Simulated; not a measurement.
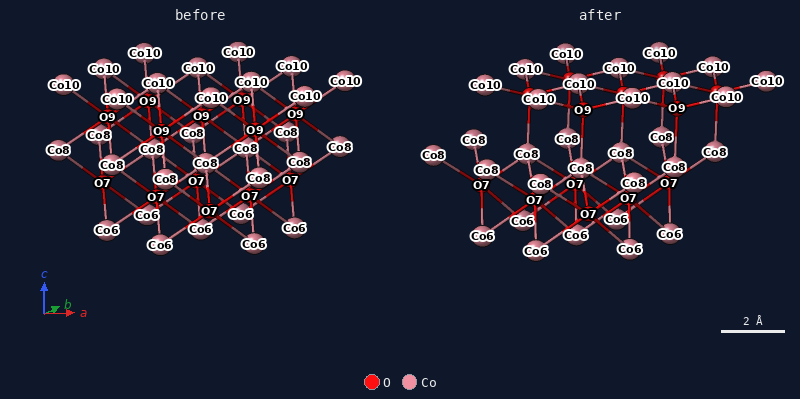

The structure of a slab of composition CoO (cut from the I4/mmm phase) before (left) and after (right) a relaxation, at one scale.

The picture is a ball-and-stick view of the atoms within 5.0 Å of the atom that moves most (axes of the 3 × 2 repeat of the cell, outlined in the plane, without the vacuum), seen slightly off an axis.

Case: (1 0 1) slab, atoms relaxed. The slab is the (1 0 1) face of CoO.

Theory: DFT PBE, scalar-relativistic, plane waves, PAW.

The input:
```yaml
crystal:
  lattice:
    - [2.998104617, 0.0, 0.0]
    - [1.4811032101, 2.6067152848, 0.0]
    - [0.0, 0.0, 26.0369975908]
  atoms:
    - { symbol: O, position: [0.6693381358, 0.6693381358, 0.2880516455], spin: 0.35 }
    - { symbol: Co, position: [0.3386762717, 0.3386762717, 0.3351512798], spin: 2.73 }
    - { symbol: O, position: [0.0080144075, 0.0080144075, 0.3822509142], spin: 0.35 }
    - { symbol: Co, position: [0.6773525434, 0.6773525434, 0.4293505485], spin: 2.73 }
    - { symbol: O, position: [0.3466906792, 0.3466906792, 0.4764501828], spin: 0.35 }
    - { symbol: Co, position: [0.016028815, 0.016028815, 0.5235498172], spin: 2.73 }
    - { symbol: O, position: [0.6853669509, 0.6853669509, 0.5706494515], spin: 0.35 }
    - { symbol: Co, position: [0.3547050867, 0.3547050867, 0.6177490858], spin: 2.73 }
    - { symbol: O, position: [0.0240432226, 0.0240432226, 0.6648487202], spin: 0.35 }
    - { symbol: Co, position: [0.6933813584, 0.6933813584, 0.7119483545], spin: 2.73 }
basis:
  ecutwfc: 420
kpoints:
  mp_grid: { grid: [13, 13, 1] }
hamiltonian:
  xc: pbe
scf:
  occupations: { method: gaussian, width: 0.1 }
output:
  forces: true
  eigenvalues: true
  populations: true
  write_density: true
  write_potential: true
  elf: true
  volumetric_format: npy
magnetization:
  spin_polarized: true
relax:
  adjacent_minimum: "off"
  f_tol: 0.02
  max_steps: 60
efield:
  axis: 3
  dipole_correction: true
  ramp_width: 0.04
checkpoint:
  read: start.run
  write: ck
  compress: false
  write_wavefunctions: false
  write_every: 100000
```

Run as
```bash
dft run input.yaml --threads 1 --pin off --max-ram 2560MiB --backend cpu --events-out ev --progress --plain --runs-dir out
```

### Describe what moved and what it gained.

The run was cut off at its time limit before the relaxation converged, so the last structure is only a point on the way. The atom that moves furthest relative to the structure's centre is O9 (1.04 Å at 54° to the normal (+c side)). By element the largest moves are O 1.04 Å, Co 0.97 Å. The lattice vectors keep their values. Among the contacts that change: Co8–O9 2.133 → 3.616 Å, O9–Co10 2.133 → 1.811 Å, O9–Co10 (another image) 2.107 → 1.809 Å, Co8–O9 (another image) 2.107 → 1.896 Å. Near contacts open: Co8–O9 (2.13 → 3.62 Å). Bond angles that change, for instance: Co8–O9–Co10 180.0° → 103.8°, O7–Co8–O9 180.0° → 119.2°, O7–Co8–O9 90.0° → 125.9°. After 15 accepted moves (16 points after the start) the energy has fallen by 2.171 eV per cell of the calculation. The largest force component goes from 3.6 to 0.061 eV/Å. The line search rejected the trial step at point 15 of the run, counted from 0. Cost: 54 min on 1 thread of Intel(R) Xeon(R) 6975P-C (Granite Rapids), with other jobs on the host, peak memory 1.4 GiB.
